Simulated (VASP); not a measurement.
## Dielectric calculation, with input and output: ZnS

System: ZnS (2 atoms in the cell).
Method: Kohn-Sham DFT of a periodic cell, PBEsol, VASP PAW PBE potentials, recommended, no spin polarisation (VASP 6.6.1).

The structure derives from an entry of the Crystallography Open Database.

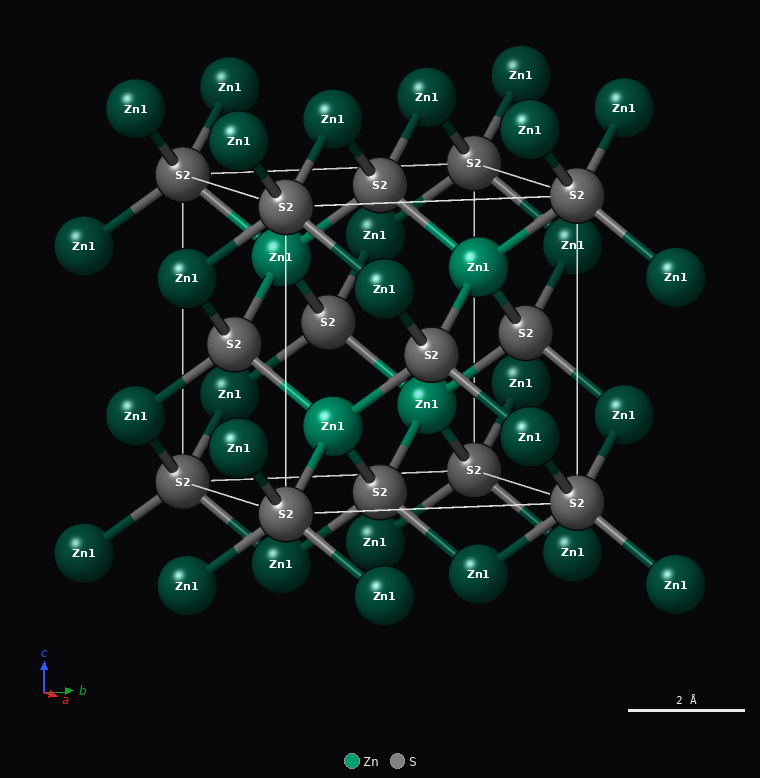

**Figure 1.** The structure (ball-and-stick view of the cell 4 times as large as that of the calculation, set on its symmetry axes, seen slightly off an axis; neighbours outside the cell are drawn fainter; atoms are numbered from 1 in the order of the input).

Results in brief

- outcome: converged
- space group (tolerance 0.01 Å): F-43m (216)
- electrons treated: 18
- Fermi energy of the self-consistent step: 2.366 eV
- gap on the k-point mesh: 2.21 eV
- ε∞ (xx, yy, zz): 6.06, 6.06, 6.06
- hardware: 1 thread of AMD EPYC (Zen 4), 64 GiB of memory available, shared host
- wall time: 40 min
- peak memory: 1.9 GiB

INCAR
```
PREC = Accurate
ENCUT = 600
EDIFF = 1E-8
ISMEAR = 0
SIGMA = 0.03
LREAL = F
LASPH = T
NELM = 80
ALGO = Normal
ISIF = 2
LWAVE = F
LCHARG = F
GGA = PS
LEPSILON = T
```

KPOINTS
```
Automatic mesh
0
Monkhorst-Pack
  14 14 14
```

POSCAR
```
ZnS                                     
1.0
    0.0000000000      2.6803314388      2.6803314388
    2.6803314388      0.0000000000      2.6803314388
    2.6803314388      2.6803314388      0.0000000000
  Zn              S             
     1     1
Direct
     0.2500000000000000    0.2500000000000000    0.2500000000000000
     0.0000000000000000    0.0000000000000000    0.0000000000000000
```

Command:
```bash
cat potpaw_PBE.64/Zn/POTCAR potpaw_PBE.64/S/POTCAR > POTCAR
mpirun -np 1 vasp_std > vasp.out
```

OSZICAR
```
N       E                     dE             d eps       ncg     rms          rms(c)
DAV:   1     0.868850993214E+02    0.86885E+02   -0.95893E+03  7280   0.181E+03
DAV:   2    -0.178084402499E+01   -0.88666E+02   -0.84113E+02  7775   0.304E+02
DAV:   3    -0.791419540758E+01   -0.61334E+01   -0.60946E+01  9045   0.746E+01
DAV:   4    -0.799601677500E+01   -0.81821E-01   -0.81771E-01  8235   0.908E+00
DAV:   5    -0.799708506899E+01   -0.10683E-02   -0.10683E-02  8910   0.103E+00    0.697E+00
DAV:   6    -0.760722758427E+01    0.38986E+00   -0.10339E+00 10054   0.405E+01    0.545E+00
DAV:   7    -0.759242009584E+01    0.14807E-01   -0.34795E-01  7540   0.622E+00    0.262E+00
DAV:   8    -0.758933497557E+01    0.30851E-02   -0.55482E-03  8805   0.736E-01    0.720E-01
DAV:   9    -0.758909061978E+01    0.24436E-03   -0.83091E-04  8584   0.375E-01    0.113E-01
DAV:  10    -0.758917510068E+01   -0.84481E-04   -0.20255E-04  8405   0.223E-01    0.764E-02
[... 106 further cycles ...]
RMM:   3    -0.551911406889E+00    0.32921E-01   -0.37544E-02 65828   0.112E+00    0.752E-01
RMM:   4    -0.563855310101E+00   -0.11944E-01   -0.29327E-02 67497   0.985E-01    0.203E-01
RMM:   5    -0.575173924890E+00   -0.11319E-01   -0.19082E-03 67793   0.300E-01    0.425E-02
RMM:   6    -0.575431702481E+00   -0.25778E-03   -0.40992E-04 67796   0.125E-01    0.243E-02
RMM:   7    -0.576008764960E+00   -0.57706E-03   -0.36323E-05 68269   0.417E-02    0.273E-03
RMM:   8    -0.576061074798E+00   -0.52310E-04   -0.16691E-06 71346   0.872E-03    0.152E-03
RMM:   9    -0.576055763590E+00    0.53112E-05   -0.47325E-07 70396   0.307E-03    0.419E-04
RMM:  10    -0.576062788305E+00   -0.70247E-05   -0.27332E-08 71108   0.900E-04    0.181E-04
RMM:  11    -0.576064798634E+00   -0.20103E-05   -0.50092E-08 60310   0.315E-04    0.883E-05
RMM:  12    -0.576063591428E+00    0.12072E-05    0.15023E-07 55777   0.197E-04    0.983E-06
```

Parts of OUTCAR
```
PREC = Accurate
   ENCUT = 600
   EDIFF = 1E-8
   ISMEAR = 0
   LREAL = F
   LASPH = T
   NELM = 80
   ISIF = 2
   GGA = PS
   LEPSILON = T

 ion  position               nearest neighbor table
   1  0.250  0.250  0.250-   2 2.32   2 2.32   2 2.32   2 2.32
   2  0.000  0.000  0.000-   1 2.32   1 2.32   1 2.32   1 2.32

  LATTYP: Found a face centered cubic cell.
 ALAT       =     5.3606628776

  Lattice vectors:

 A1 = (   0.0000000000,   2.6803314388,   2.6803314388)
 A2 = (   2.6803314388,   0.0000000000,   2.6803314388)
 A3 = (   2.6803314388,   2.6803314388,   0.0000000000)

Analysis of symmetry for initial positions (statically):
=====================================================================
 Subroutine PRICEL returns:
 Original cell was already a primitive cell.

 Routine SETGRP: Setting up the symmetry group for a
 face centered cubic supercell.

 Subroutine GETGRP returns: Found 24 space group operations
 (whereof 24 operations were pure point group operations)
 out of a pool of 48 trial point group operations.

The static configuration has the point symmetry T_d .

Analysis of symmetry for dynamics (positions and initial velocities):
=====================================================================
 Subroutine PRICEL returns:
 Original cell was already a primitive cell.

 Routine SETGRP: Setting up the symmetry group for a
 face centered cubic supercell.

 Subroutine GETGRP returns: Found 24 space group operations
 (whereof 24 operations were pure point group operations)
 out of a pool of 48 trial point group operations.

The dynamic configuration has the point symmetry T_d .

 Subroutine INISYM returns: Found 24 space group operations
 (whereof 24 operations are pure point group operations),
 and found     1 'primitive' translations

----------------------------------------------------------------------------------------

                                     Primitive cell

  volume of cell :      38.5119

  direct lattice vectors                    reciprocal lattice vectors
     0.000000000  2.680331439  2.680331439    -0.186544094  0.186544094  0.186544094
     2.680331439  0.000000000  2.680331439     0.186544094 -0.186544094  0.186544094
     2.680331439  2.680331439  0.000000000     0.186544094  0.186544094 -0.186544094

  length of vectors
     3.790561072  3.790561072  3.790561072     0.323103849  0.323103849  0.323103849

  position of ions in fractional coordinates (direct lattice)
     0.250000000  0.250000000  0.250000000
     0.000000000  0.000000000  0.000000000

  ion indices of the primitive-cell ions
   primitive index   ion index
                 1           1
                 2           2

----------------------------------------------------------------------------------------

 KPOINTS: Automatic mesh

Automatic generation of k-mesh.
 Grid dimensions read from file:
 generate k-points for:   14   14   14

 Generating k-lattice:

  Cartesian coordinates                     Fractional coordinates (reciprocal lattice)
    -0.013324578  0.013324578  0.013324578     0.071428571  0.000000000  0.000000000
     0.013324578 -0.013324578  0.013324578     0.000000000  0.071428571  0.000000000
     0.013324578  0.013324578 -0.013324578     0.000000000  0.000000000  0.071428571

  Length of vectors
     0.023078846  0.023078846  0.023078846

  Shift w.r.t. Gamma in fractional coordinates (k-lattice)
     0.500000000  0.500000000  0.500000000

 Subroutine IBZKPT returns following result:
 ===========================================

 Found    280 irreducible k-points:

 Following reciprocal coordinates:
            Coordinates               Weight
  0.035714  0.035714  0.035714      8.000000
  0.107143  0.035714  0.035714     24.000000
  0.178571  0.035714  0.035714     24.000000
  0.250000  0.035714  0.035714     24.000000
  0.321429  0.035714  0.035714     24.000000
  0.392857  0.035714  0.035714     24.000000
  0.464286  0.035714  0.035714     24.000000
 -0.464286  0.035714  0.035714     24.000000
 -0.392857  0.035714  0.035714     24.000000
 -0.321429  0.035714  0.035714     24.000000
 -0.250000  0.035714  0.035714     24.000000
 -0.178571  0.035714  0.035714     24.000000
 -0.107143  0.035714  0.035714     24.000000
 -0.035714  0.035714  0.035714     24.000000
  0.107143  0.107143  0.035714     24.000000
  0.178571  0.107143  0.035714     48.000000
  0.250000  0.107143  0.035714     48.000000
  0.321429  0.107143  0.035714     48.000000
  0.392857  0.107143  0.035714     48.000000
  0.464286  0.107143  0.035714     48.000000
 -0.464286  0.107143  0.035714     48.000000
 -0.392857  0.107143  0.035714     48.000000
 -0.321429  0.107143  0.035714     48.000000
 -0.250000  0.107143  0.035714     48.000000
 [... further k-points ...]
   k-points           NKPTS =    280   k-points in BZ     NKDIM =    280   number of bands    NBANDS=     13
   number of dos      NEDOS =    301   number of ions     NIONS =      2
   total plane-waves  NPLWV =  27000
   dimension x,y,z NGX =    30 NGY =   30 NGZ =   30
   dimension x,y,z NGXF=    60 NGYF=   60 NGZF=   60
   ions per type =               1   1
   NGX,Y,Z   is equivalent  to a cutoff of  13.16, 13.16, 13.16 a.u.
   NGXF,Y,Z  is equivalent  to a cutoff of  26.31, 26.31, 26.31 a.u.
 SYSTEM =  unknown system
   PREC   = accura    normal or accurate (medium, high low for compatibility)
   ISTART =      0    job   : 0-new  1-cont  2-samecut
   ICHARG =      2    charge: 1-file 2-atom 10-const
   ISPIN  =      1    spin polarized calculation?
   LNONCOLLINEAR =      F non collinear calculations
   LSORBIT =      F    spin-orbit coupling
   LASPH  =      T    aspherical Exc in radial PAW
   ENCUT  =  600.0 eV  44.10 Ry    6.64 a.u.   7.57  7.57  7.57*2*pi/ulx,y,z
   NELM   =     80;   NELMIN=  2; NELMDL= -5     # of ELM steps
   EDIFF  = 0.1E-07   stopping-criterion for ELM
   LREAL  =      F    real-space projection
   EDIFFG = 0.1E-06   stopping-criterion for IOM
   NSW    =      0    number of steps for IOM
   IBRION =     -1    ionic relax: 0-MD 1-quasi-New 2-CG
   NFREE  =      0    steps in history (QN), initial steepest desc. (CG)
   ISIF   =      2    stress and relaxation
   ISYM   =      2    0-nonsym 1-usesym 2-fastsym
   POTIM  = 0.5000    time-step for ionic-motion
   TEBEG  =    0.0;   TEEND  =   0.0 temperature during run
   PSTRESS=    0.0 pullay stress
   NELECT =      18.0000    total number of electrons
   NUPDOWN=      -1.0000    fix difference up-down
   EMIN   =  10.00;   EMAX   =-10.00  energy-range for DOS
   EFERMI =   0.00;   METHOD = LEGACY
   ISMEAR =     0;   SIGMA  =   0.03  broadening in eV -4-tet -1-fermi 0-gaus
   EFERMI_NEDOS =   21; number of points for ismear=-14 and -15
   IALGO  =     38    algorithm
   IMIX   =      4    mixing-type and parameters
     AMIX     =   0.40;   BMIX     =  1.00
     AMIX_MAG =   1.60;   BMIX_MAG =  1.00
  volume/ion in A,a.u.               =      19.26       129.95
  Fermi-wavevector in a.u.,A,eV,Ry     =   1.270478  2.400855 21.961361  1.614114
  Thomas-Fermi vector in A             =   2.403463
   LORBIT       =      0    0 simple, 1 ext, 2 COOP (PROOUT), +10 PAW based schemes
   GGA     = PS    functional components
   LHFCALC =     F    Hartree Fock is set to
   AEXX    =    0.0000 exact exchange contribution
   IVDW    =     0    specifies the selected vdW correction
   LEPSILON=     T    determine dielectric tensor
   LRPA    =     F    only Hartree local field effects (RPA)
 non-spin polarized calculation
 Gauss-broadening in eV      SIGMA  =   0.03
  energy-cutoff  :      600.00
  volume of cell :       38.51
 maximum number of plane-waves:      1306
   NGX = 15   NGY = 15   NGZ = 15

--------------------------------------- Ionic step        1  -------------------------------------------

 number of electron      18.0000011 magnetization

 E-fermi :   2.3662     XC(G=0):  -9.9635     alpha+bet : -8.2540

 val. band max:        2.2273844261   @ k =   0.0357   0.0357   0.0357
 cond. band min:       4.4365314273   @ k =   0.0357   0.0357   0.0357
 fundamental gap:      2.2091470012
 Fermi energy:         2.3661756380

 k-point     1 :       0.0357    0.0357    0.0357
  band No.  band energies     occupation
      1     -11.0757      2.00000
      2      -4.2318      2.00000
      3      -4.2293      2.00000
      4      -4.2293      2.00000
      5      -3.7033      2.00000
      6      -3.7033      2.00000
      7       2.1060      2.00000
      8       2.2274      2.00000
      9       2.2274      2.00000
     10       4.4365      0.00000
     11       8.5135      0.00000
     12       8.5564      0.00000
     13       8.5564      0.00000

 k-point     2 :       0.1071    0.0357    0.0357
  band No.  band energies     occupation
      1     -11.0211      2.00000
      2      -4.2351      2.00000
      3      -4.2207      2.00000
      4      -4.2165      2.00000
      5      -3.7069      2.00000
      6      -3.7017      2.00000
      7       1.5776      2.00000
      8       2.0779      2.00000
      9       2.1962      2.00000
     10       4.8760      0.00000
     11       8.4020      0.00000
     12       8.6349      0.00000
     13       8.7684      0.00000

 k-point     3 :       0.1786    0.0357    0.0357
  band No.  band energies     occupation
      1     -10.8910      2.00000
      2      -4.2341      2.00000
      3      -4.1993      2.00000
      4      -4.1928      2.00000
      5      -3.7104      2.00000
      6      -3.7005      2.00000
      7       0.6457      2.00000
      8       1.8826      2.00000
      9       2.0672      2.00000
     10       5.4385      0.00000
     11       8.4116      0.00000
     12       8.8559      0.00000
     13       9.0528      0.00000

 k-point     4 :       0.2500    0.0357    0.0357
  band No.  band energies     occupation
      1     -10.7019      2.00000
      2      -4.2134      2.00000
      3      -4.1709      2.00000
      4      -4.1639      2.00000
      5      -3.7104      2.00000
      6      -3.6968      2.00000
      7      -0.3628      2.00000
      8       1.6686      2.00000
      9       1.8785      2.00000
     10       5.7218      0.00000
     11       8.7860      0.00000
     12       9.0808      0.00000
     13       9.2800      0.00000

 k-point     5 :       0.3214    0.0357    0.0357
  band No.  band energies     occupation
      1     -10.4828      2.00000
      2      -4.1527      2.00000
      3      -4.1435      2.00000
      4      -4.1325      2.00000
      5      -3.7037      2.00000
      6      -3.6887      2.00000
      7      -1.3321      2.00000
      8       1.4746      2.00000
      9       1.6748      2.00000
     10       5.7328      0.00000
     11       9.1740      0.00000
     12       9.1948      0.00000
     13       9.6346      0.00000

 [... the levels of 18 k-points are left out ...]

 k-point    24 :      -0.2500    0.1071    0.0357
  band No.  band energies     occupation
      1     -10.4415      2.00000
      2      -4.1636      2.00000
      3      -4.1284      2.00000
      4      -4.1134      2.00000
      5      -3.7145      2.00000
      6      -3.6762      2.00000
      7      -1.3185      2.00000
      8       1.0546      2.00000
      9       1.6491      2.00000
     10       6.1159      0.00000
     11       8.8278      0.00000
     12       9.4075      0.00000
     13       9.5573      0.00000

 [... further k-points ...]

  FORCE on cell =-STRESS in cart. coord.  units (eV):
  Direction    XX          YY          ZZ          XY          YZ          ZX
  --------------------------------------------------------------------------------------
  -------------------------------------------------------------------------------------
  Total        0.0034785      0.0034785      0.0034785      0.0000000      0.0000000      0.0000000
  in kB        0.1447138      0.1447138      0.1447138      0.0000000      0.0000000      0.0000000
  external PRESSURE =       0.1447138 kB  Pullay stress =       0.0000000 kB

 VOLUME and BASIS-vectors are now :
 -----------------------------------------------------------------------------
  energy-cutoff  :      600.00
  volume of cell :       38.51
      direct lattice vectors                 reciprocal lattice vectors
     0.000000000  2.680331439  2.680331439    -0.186544094  0.186544094  0.186544094
     2.680331439  0.000000000  2.680331439     0.186544094 -0.186544094  0.186544094
     2.680331439  2.680331439  0.000000000     0.186544094  0.186544094 -0.186544094

 POSITION                                       TOTAL-FORCE (eV/Angst)
 -----------------------------------------------------------------------------------
      1.34017      1.34017      1.34017         0.000000     -0.000000     -0.000000
      0.00000      0.00000      0.00000        -0.000000      0.000000      0.000000
 -----------------------------------------------------------------------------------
    total drift:                               -0.000000     -0.000000     -0.000000

  FREE ENERGIE OF THE ION-ELECTRON SYSTEM (eV)
  ---------------------------------------------------
  free  energy   TOTEN  =        -7.5891715918 eV

  energy  without entropy=       -7.5891715918  energy(sigma->0) =       -7.58917159

 HEAD OF MICROSCOPIC STATIC DIELECTRIC TENSOR (INDEPENDENT PARTICLE, excluding Hartree and local field effects)
 ------------------------------------------------------
           6.500513     0.000000     0.000000
           0.000000     6.500513     0.000000
           0.000000     0.000000     6.500513
 ------------------------------------------------------

 Free energy of the ion-electron system (eV)
  ---------------------------------------------------
  ---------------------------------------------------
  free energy    TOTEN  =        -0.57606384 eV

  energy without entropy =       -0.57606384

------------------------ aborting loop because EDIFF is reached ----------------------------------------

--------------------------------------- Ionic step        2  -------------------------------------------

------------------------ aborting loop because EDIFF is reached ----------------------------------------

--------------------------------------- Ionic step        3  -------------------------------------------

 Free energy of the ion-electron system (eV)
  ---------------------------------------------------
  ---------------------------------------------------
  free energy    TOTEN  =        -0.57606359 eV

  energy without entropy =       -0.57606359

------------------------ aborting loop because EDIFF is reached ----------------------------------------

 PIEZOELECTRIC TENSOR FIELD DIRECTION 3  (e Angst)
 -----------------------------------------------------------------------------
    -0.00015  1.61174  0.00000           (  0.00000 -0.00805  0.00000)
     1.61174 -0.00015  0.00000           ( -0.00805  0.00000  0.00000)
     0.00000  0.00000 -0.00076           (  0.00000  0.00000  0.00000)

 PIEZOELECTRIC TENSOR FIELD DIRECTION 3  (C/m^2)
 -----------------------------------------------------------------------------
    -0.00006  0.67052  0.00000
     0.67052 -0.00006  0.00000
     0.00000  0.00000 -0.00032

 MACROSCOPIC STATIC DIELECTRIC TENSOR (including local field effects in DFT)
 ------------------------------------------------------
           6.061449     0.000000     0.000000
          -0.000000     6.061449     0.000000
           0.000000     0.000000     6.061449
 ------------------------------------------------------

 PIEZOELECTRIC TENSOR (including local field effects)  for field in x, y, z        (e  Angst)
          XX          YY          ZZ          XY          YZ          ZX
  --------------------------------------------------------------------------------
  x     0.00000    -0.00000     0.00000     0.00000     1.61527    -0.00000
  y    -0.00000    -0.00000    -0.00000    -0.00000     0.00000     1.61527
  z    -0.00000    -0.00000    -0.00000     1.61527    -0.00000     0.00000

 PIEZOELECTRIC TENSOR (including local field effects)  for field in x, y, z        (C/m^2)
          XX          YY          ZZ          XY          YZ          ZX
  --------------------------------------------------------------------------------
  x     0.00000    -0.00000     0.00000     0.00000     0.67199    -0.00000
  y    -0.00000    -0.00000    -0.00000    -0.00000     0.00000     0.67199
  z    -0.00000    -0.00000    -0.00000     0.67199    -0.00000     0.00000

 BORN EFFECTIVE CHARGES (including local field effects) (in |e|, cummulative output)
 ---------------------------------------------------------------------------------
 ion    1
    1     1.96338    -0.00000    -0.00000
    2    -0.00000     1.96338     0.00000
    3    -0.00000     0.00000     1.96338
 ion    2
    1    -1.96338     0.00000     0.00000
    2     0.00000    -1.96338    -0.00000
    3     0.00000    -0.00000    -1.96338
```

CONTCAR
```
ZnS
   1.00000000000000
     0.0000000000000000    2.6803314388000001    2.6803314388000001
     2.6803314388000001    0.0000000000000000    2.6803314388000001
     2.6803314388000001    2.6803314388000001    0.0000000000000000
  Zn              S
     1     1
Direct
     0.2500000000000000    0.2500000000000000    0.2500000000000000
     0.0000000000000000    0.0000000000000000    0.0000000000000000

  0.00000000E+00  0.00000000E+00  0.00000000E+00
  0.00000000E+00  0.00000000E+00  0.00000000E+00
```
